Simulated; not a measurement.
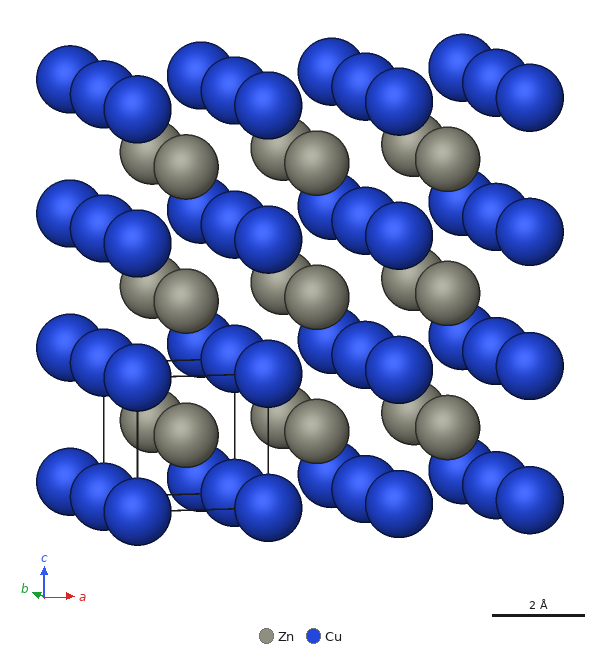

Reference structure: a symmetric starting cell of ZnCu. The picture is a spheres-only view of the cell of the calculation, repeated 3 × 2 × 3 with one cell outlined, seen slightly off an axis.

Level of theory: DFT PBEsol, scalar-relativistic, plane waves, PAW. (plane-wave cutoff 420 eV; k-point mesh 14 × 14 × 14; occupations gaussian; smearing width 0.1 eV; no spin polarisation)

Change: All lengths are scaled by −1.4 % (volume −4.0 %), the atoms keeping their fractional coordinates. No relaxation follows. The starting cell wasn't computed here and needn't be at equilibrium, so the pressure needn't be due to the change alone.

What is the effect?

Answer. The pressure is 0.5 GPa (not all of it need come from the change, since the unchanged cell can be under pressure at this level too). All forces vanish by symmetry. Among the bonded contacts that change: Cu–Zn 2.550 → 2.516 Å. The space group stays Pm-3m (No. 221).

The changed structure in the same view:

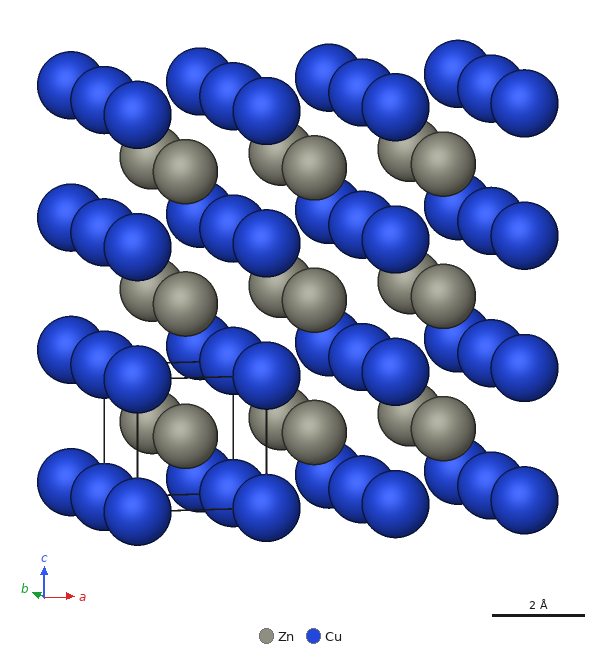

The PBEsol single point behind this (2 atoms in its input) took 2.6 s on one thread (processor not recorded). The program was a development build.
